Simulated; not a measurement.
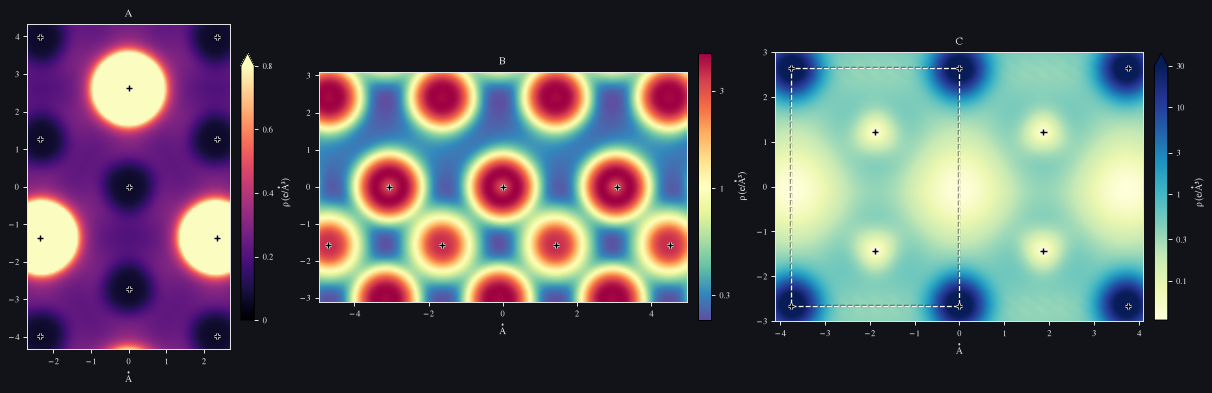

The valence electron density of 3 systems, each on a plane through atoms (crosses mark nuclei in the plane).

Level of theory: DFT PBEsol, scalar-relativistic, plane waves, PAW.

System 1: CoSi2, the (010) plane of the conventional cell. Space group I4mm; changed on purpose from its base cell (all Si atoms moved -0.100 Å, as atom 2 along Cartesian [0 1 0]); not relaxed (largest force 1.2 eV/Å); computed without spin polarisation.

```yaml
crystal:
  lattice:
    - [-2.65625, 0.00000, -2.65625]
    - [-2.65625, 0.00000, 2.65625]
    - [0.00000, 5.31251, 0.00000]
  atoms:
    - { symbol: Co, position: [0.00000, 0.00000, 0.00000] }
    - { symbol: Co, position: [0.50000, 0.50000, 0.50000] }
    - { symbol: Si, position: [0.50000, 0.00000, 0.23118] }
    - { symbol: Si, position: [0.00000, 0.50000, 0.73118] }
    - { symbol: Si, position: [0.50000, 0.00000, 0.73118] }
    - { symbol: Si, position: [0.00000, 0.50000, 0.23118] }
```

System 2: Al2Ru, the (001) plane of the conventional cell. Space group Fddd; a cell that goes back to a database of computed crystals (as listed there, or changed since), not necessarily the ambient phase; computed without spin polarisation.

```
CELL_PARAMETERS angstrom
4.70114 0.00000 0.00000
0.00000 7.97530 0.00000
0.00000 0.00000 8.77016
ATOMIC_POSITIONS crystal
Al 0.25000 0.07895 0.25000
Al 0.75000 0.57895 0.25000
Al 0.75000 0.07895 0.75000
Al 0.25000 0.57895 0.75000
Al 0.25000 0.42105 0.25000
Al 0.75000 0.92105 0.25000
Al 0.75000 0.42105 0.75000
Al 0.25000 0.92105 0.75000
Al 0.00000 0.17105 0.00000
Al 0.50000 0.67105 0.00000
Al 0.50000 0.17105 0.50000
Al 0.00000 0.67105 0.50000
Al 0.50000 0.32895 0.00000
Al 0.00000 0.82895 0.00000
Al 0.00000 0.32895 0.50000
Al 0.50000 0.82895 0.50000
Ru 0.75000 0.25000 0.25000
Ru 0.25000 0.75000 0.25000
Ru 0.25000 0.25000 0.75000
Ru 0.75000 0.75000 0.75000
Ru 0.50000 0.00000 0.00000
Ru 0.00000 0.50000 0.00000
Ru 0.00000 0.00000 0.50000
Ru 0.50000 0.50000 0.50000
```

System 3: Ta2N, the (101̄) plane of the conventional cell. Space group P1; a structure from a database of computed crystals, not necessarily the ambient phase; changed on purpose from its base cell (atom 1 (Ta) moved by (-0.100, -0.100) A along [1 1 0] and z); not relaxed (largest force 1.8 eV/Å); computed without spin polarisation.

```xyz
3
Lattice="3.0786 0.0000 0.0000 -1.5393 -2.6662 0.0000 0.0000 0.0000 -4.8233" Properties=species:S:1:pos:R:3 pbc="T T T"
Ta   -0.0707   -1.8482   -1.3239
Ta    1.5393   -0.8887   -3.5994
N     0.0000    0.0000    0.0000
```

> Which map belongs to which system?

Panel A is system 2, Al2Ru: the plane holds Al and Ru. Al–Ru (2.62 Å): ρ is about 0.35 e/Å³ halfway. Panel B is system 3, Ta2N: the plane holds Ta and N. Ta–N (2.14 Å): the density is about 0.65 e/Å³ at the midpoint. Panel C is system 1, CoSi2: the plane holds Co and Si. Co–Si (2.24 Å): ρ is about 0.56 e/Å³ halfway.

Wall-clock times: PBEsol single point (2 runs, 3 atoms), 13 to 34 s each on 1 to 2 threads; PBEsol cell relaxation (6 atoms), 29 s on 2 threads. They ran on Intel Xeon 6975P-C (Granite Rapids). Launch command of the longest: `dft run input.yaml --threads 2 --pin off --max-ram 5120MiB --backend cpu --events-out ev --progress --plain --runs-dir out`. Each time covers all that its run computed. The hosts were shared with other jobs. The program was a development build.
